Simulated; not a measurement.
## Run report: C₁₅N, geometry relaxation (part 2 of 2)

Continued. System: C₁₅N (defect cell, 16 atoms in the cell). Method: DFT PBE, scalar-relativistic, plane waves, PAW, no spin polarisation; cutoff 420 eV, 1×1×1 k-mesh, Gaussian smearing of 0.1 eV. The structure derives from a Materials Project entry. It belongs to a series of runs on one base structure; here: N on a C site (b), charge +0, atoms relaxed at the host's cell.

Geometry of the input (Å; fractional positions):
```
-2.4665  -4.2722  0.0000
4.9331  0.0000  0.0000
0.0000  0.0000  8.4654
N  0.5000  0.0000  0.2500
C  0.5000  0.5000  0.2500
C  0.0000  0.0000  0.2500
C  0.0000  0.5000  0.2500
C  0.5000  0.0000  0.7500
C  0.5000  0.5000  0.7500
C  0.0000  0.0000  0.7500
C  0.0000  0.5000  0.7500
C  0.1667  0.8333  0.2500
C  0.1667  0.3333  0.2500
C  0.6667  0.8333  0.2500
C  0.6667  0.3333  0.2500
C  0.3333  0.1667  0.7500
C  0.3333  0.6667  0.7500
C  0.8333  0.1667  0.7500
C  0.8333  0.6667  0.7500
```

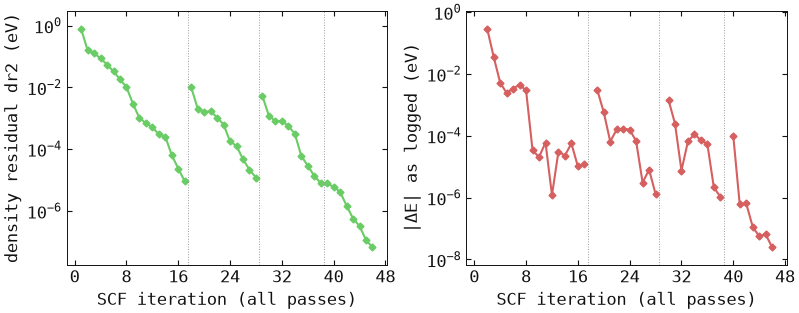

Fig. 1: Convergence of the self-consistent field: density residual dr2 and size of the energy change against the SCF iteration. The dotted lines part the SCF passes of the relaxation: geometry steps, rejected trials and re-solves on a re-selected basis. The passes take 17, 11, 10 and 8 iterations.

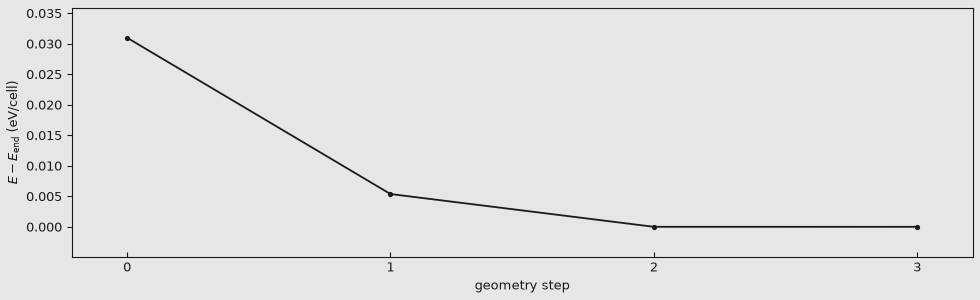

Fig. 2: Progress of the relaxation, step by step (the first geometry is step 0 here and step 1 in the log). The energy falls by 31.0 meV per cell of the calculation in 3 geometry steps. The largest force component goes from 0.95 to 0.011 eV/Å. The largest moves, 0.013 Å, are those of C2, C3 and C4. N stays in place. The cell doesn't change. Among the contacts that change: C2–C10 1.424 → 1.437 Å, C2–C11 1.424 → 1.412 Å, N1–C11 1.424 → 1.435 Å. (Atoms are counted from 1 in the order of the input.)

```
SCF converged after 8 iterations
Free energy (F): -4130.432106 eV
Harris-Foulkes:  -4130.432106 eV  (|F-HF|=3.78e-8)
Internal energy: -4130.375687 eV  (E = F + TS)
E sigma→0 (E₀):  -4130.403896 eV
Entropy (-TS):   -0.056419 eV (-3.526 meV/atom)
Fermi energy:    5.585083 eV
--- Per-component energies (eV) ---
  E_band       = -269.030560
  E_kinetic    = 1536.666512
  E_local      = -3787.057780  (includes V_loc(G=0)·N_el)
  E_nonlocal   = 447.725571
  E_hartree    = 1311.864091
  E_xc         = -775.591666
  E_vxc        = -961.928045  (∫ρ·V_xc dr)
  E_paw        = -1623.057886  (= ΣΔE_a)
  E_vpaw       = -128.164555  (= ΣTr[D̂ρ^β])
  E_aug_tail   = 0.000254  (compensation charges beyond the density's cutoff)
  E_ewald      = -1240.924784
  E_smearing   = -0.056419  (= −TS)
  E_closure    = -0.000000  (closes the sum)
  Σ components = -4130.432106   (vs F -4130.432106, Δ=0.00e0)
--- Forces (eV/Å), atoms counted from 1 ---
  atom   1  N     -0.00000000     0.00000000     0.00000000
  atom   2  C      0.00000000     0.00806349     0.00000000
  atom   3  C      0.00698319    -0.00403175     0.00000000
  atom   4  C     -0.00698319    -0.00403175     0.00000000
  atom   5  C     -0.00000000     0.00000000     0.00000000
  atom   6  C     -0.00000000    -0.00013192     0.00000000
  atom   7  C     -0.00011424     0.00006596     0.00000000
  atom   8  C      0.00011424     0.00006596     0.00000000
  atom   9  C      0.00000000     0.01128771     0.00000000
  atom  10  C     -0.00000000    -0.00000000     0.00000000
  atom  11  C     -0.00977544    -0.00564385     0.00000000
  atom  12  C      0.00977544    -0.00564385     0.00000000
  atom  13  C      0.00108218     0.00062480     0.00000000
  atom  14  C     -0.00108218     0.00062480     0.00000000
  atom  15  C     -0.00000000    -0.00124959     0.00000000
  atom  16  C     -0.00000000     0.00000000     0.00000000
  max |Σ_I F_I| component: 4.34e-19 eV/Å
--- Band table (eV) ---
  k-point 0: bands = ["-16.3490", "-14.4014", "-11.9916", "-9.9846", "-9.9846", "-9.1395", "-9.1395", "-9.1279", "-8.9193", "-8.9193", "-8.7030", "-8.1085", "-8.1075", "-8.1075", "-3.3589", "-2.5742", "-2.5742", "-2.5107", "-2.0449", "-1.2492", "-1.2395", "-1.2395", "1.1961", "1.1961", "1.3218", "2.1616", "2.1616", "2.1722", "2.1722", "2.6925", "2.6925", "2.6998", "5.5851", "6.3404", "6.3404", "6.7579", "6.7632", "6.7632", "7.7277", "9.4893", "11.1288", "11.6797", "11.6797", "12.4591", "12.4622", "12.4622", "12.5654", "12.5654", "13.4507"]
--- Relaxed structure (4 steps of the walk, 4 accepted, 0 SCFs on fresh bases) ---
  F+E_penalty+E_count = -4130.43210550 eV   max|allowed force component| = 1.129e-2 eV/Å
  atoms:
    - { symbol: N, position: [0.5, 0.0, 0.25] }
    - { symbol: C, position: [0.5030385750147583, 0.5015192875073792, 0.25] }
    - { symbol: C, position: [-0.0015192875073791591, -0.0030385750147583182, 0.25] }
    - { symbol: C, position: [-0.0015192875073791591, 0.5015192875073793, 0.25] }
    - { symbol: C, position: [0.5, 0.0, 0.7500000000000001] }
    - { symbol: C, position: [0.49990606777922414, 0.4999530338896121, 0.7500000000000001] }
    - { symbol: C, position: [4.696611038797201e-5, 9.39322207759441e-5, 0.7500000000000001] }
    - { symbol: C, position: [4.6966110387972015e-5, 0.49995303388961204, 0.7500000000000001] }
    - { symbol: C, position: [0.16410242532707942, 0.8320512126635398, 0.25] }
    - { symbol: C, position: [0.16666666666666666, 0.33333333333333337, 0.25] }
    - { symbol: C, position: [0.6679487873364603, 0.8320512126635398, 0.25] }
    - { symbol: C, position: [0.6679487873364603, 0.33589757467292064, 0.25] }
    - { symbol: C, position: [0.3333125408903566, 0.16668745910964344, 0.7500000000000001] }
    - { symbol: C, position: [0.3333125408903566, 0.6666250817807131, 0.7500000000000001] }
    - { symbol: C, position: [0.8333749182192869, 0.16668745910964344, 0.7500000000000001] }
    - { symbol: C, position: [0.8333333333333335, 0.6666666666666667, 0.7500000000000001] }
```

### Trajectory as extended XYZ (Å, eV, eV/Å), 4 frames, from step=1 to step=4
```
16
Lattice="-2.4665 -4.2722 0.0000 4.9331 0.0000 0.0000 0.0000 0.0000 8.4654" Properties=species:S:1:pos:R:3:forces:R:3 step=1 energy=-4130.40112
N    -1.2333   -2.1361    2.1164    0.0000   0.0000   0.0000
C     1.2333   -2.1361    2.1164    0.0000  -0.9548   0.0000
C     0.0000    0.0000    2.1164   -0.8269   0.4774   0.0000
C     2.4665    0.0000    2.1164    0.8269   0.4774   0.0000
C    -1.2333   -2.1361    6.3491    0.0000   0.0000   0.0000
C     1.2333   -2.1361    6.3491    0.0000   0.0364   0.0000
C     0.0000    0.0000    6.3491    0.0315  -0.0182   0.0000
C     2.4665    0.0000    6.3491   -0.0315  -0.0182   0.0000
C     3.6998   -0.7120    2.1164    0.0000   0.7529   0.0000
C     1.2333   -0.7120    2.1164    0.0000   0.0000   0.0000
C     2.4665   -2.8481    2.1164   -0.6520  -0.3764   0.0000
C     0.0000   -2.8481    2.1164    0.6520  -0.3764   0.0000
C     0.0000   -1.4241    6.3491    0.0148   0.0085   0.0000
C     2.4665   -1.4241    6.3491   -0.0148   0.0085   0.0000
C    -1.2333   -3.5601    6.3491    0.0000  -0.0171   0.0000
C     1.2333   -3.5601    6.3491    0.0000   0.0000   0.0000
16
Lattice="-2.4665 -4.2722 0.0000 4.9331 0.0000 0.0000 0.0000 0.0000 8.4654" Properties=species:S:1:pos:R:3:forces:R:3 step=2 energy=-4130.42673
N    -1.2333   -2.1361    2.1164    0.0000   0.0000   0.0000
C     1.2333   -2.1438    2.1164    0.0000  -0.3790   0.0000
C    -0.0067    0.0039    2.1164   -0.3282   0.1895   0.0000
C     2.4732    0.0039    2.1164    0.3282   0.1895   0.0000
C    -1.2333   -2.1361    6.3491    0.0000   0.0000   0.0000
C     1.2333   -2.1358    6.3491    0.0000   0.0108   0.0000
C     0.0003   -0.0001    6.3491    0.0094  -0.0054   0.0000
C     2.4663   -0.0001    6.3491   -0.0094  -0.0054   0.0000
C     3.6998   -0.7058    2.1164    0.0000   0.3337   0.0000
C     1.2333   -0.7120    2.1164    0.0000   0.0000   0.0000
C     2.4612   -2.8512    2.1164   -0.2890  -0.1669   0.0000
C     0.0054   -2.8512    2.1164    0.2890  -0.1669   0.0000
C     0.0001   -1.4240    6.3491    0.0040   0.0023   0.0000
C     2.4664   -1.4240    6.3491   -0.0040   0.0023   0.0000
C    -1.2333   -3.5603    6.3491    0.0000  -0.0046   0.0000
C     1.2333   -3.5601    6.3491    0.0000   0.0000   0.0000
16
Lattice="-2.4665 -4.2722 0.0000 4.9331 0.0000 0.0000 0.0000 0.0000 8.4654" Properties=species:S:1:pos:R:3:forces:R:3 step=3 energy=-4130.43210
N    -1.2333   -2.1361    2.1164    0.0000   0.0000   0.0000
C     1.2333   -2.1491    2.1164    0.0000   0.0085   0.0000
C    -0.0112    0.0065    2.1164    0.0074  -0.0043   0.0000
C     2.4778    0.0065    2.1164   -0.0074  -0.0043   0.0000
C    -1.2333   -2.1361    6.3491    0.0000   0.0000   0.0000
C     1.2333   -2.1357    6.3491    0.0000   0.0000   0.0000
C     0.0003   -0.0002    6.3491    0.0000   0.0000   0.0000
C     2.4662   -0.0002    6.3491    0.0000   0.0000   0.0000
C     3.6998   -0.7011    2.1164    0.0000   0.0105   0.0000
C     1.2333   -0.7120    2.1164    0.0000   0.0000   0.0000
C     2.4570   -2.8536    2.1164   -0.0091  -0.0053   0.0000
C     0.0095   -2.8536    2.1164    0.0091  -0.0053   0.0000
C     0.0002   -1.4240    6.3491    0.0010   0.0006   0.0000
C     2.4664   -1.4240    6.3491   -0.0010   0.0006   0.0000
C    -1.2333   -3.5603    6.3491    0.0000  -0.0011   0.0000
C     1.2333   -3.5601    6.3491    0.0000   0.0000   0.0000
16
Lattice="-2.4665 -4.2722 0.0000 4.9331 0.0000 0.0000 0.0000 0.0000 8.4654" Properties=species:S:1:pos:R:3:forces:R:3 step=4 energy=-4130.43211
N    -1.2333   -2.1361    2.1164    0.0000   0.0000   0.0000
C     1.2333   -2.1491    2.1164    0.0000   0.0081   0.0000
C    -0.0112    0.0065    2.1164    0.0070  -0.0040   0.0000
C     2.4778    0.0065    2.1164   -0.0070  -0.0040   0.0000
C    -1.2333   -2.1361    6.3491    0.0000   0.0000   0.0000
C     1.2333   -2.1357    6.3491    0.0000  -0.0001   0.0000
C     0.0003   -0.0002    6.3491   -0.0001   0.0001   0.0000
C     2.4662   -0.0002    6.3491    0.0001   0.0001   0.0000
C     3.6998   -0.7011    2.1164    0.0000   0.0113   0.0000
C     1.2333   -0.7120    2.1164    0.0000   0.0000   0.0000
C     2.4570   -2.8536    2.1164   -0.0098  -0.0056   0.0000
C     0.0095   -2.8536    2.1164    0.0098  -0.0056   0.0000
C     0.0002   -1.4240    6.3491    0.0011   0.0006   0.0000
C     2.4664   -1.4240    6.3491   -0.0011   0.0006   0.0000
C    -1.2333   -3.5603    6.3491    0.0000  -0.0013   0.0000
C     1.2333   -3.5601    6.3491    0.0000   0.0000   0.0000
```

### Key numbers

```json
{"quantity": "outcome", "value": "converged"}
{"quantity": "electrons treated", "value": "65"}
{"quantity": "free energy", "value": "−4130.4321 eV"}
{"quantity": "Fermi energy", "value": "5.585 eV"}
{"quantity": "gap on the k-point mesh", "value": "none (metallic)"}
{"quantity": "final volume", "value": "178.41 Å³"}
{"quantity": "largest force (length of the vector) at the end", "value": "0.011 eV/Å"}
{"quantity": "hardware", "value": "4 threads of AMD EPYC (Zen 3), 64 GiB of memory available, shared host"}
{"quantity": "wall time", "value": "2.5 s (CPU time 7.7 s)"}
{"quantity": "peak memory", "value": "0.39 GiB"}
```

The k-point mesh is coarse (a preliminary or cheap run), so energies and forces are approximate. The cell holds an odd number of electrons but the run has no spin polarisation.
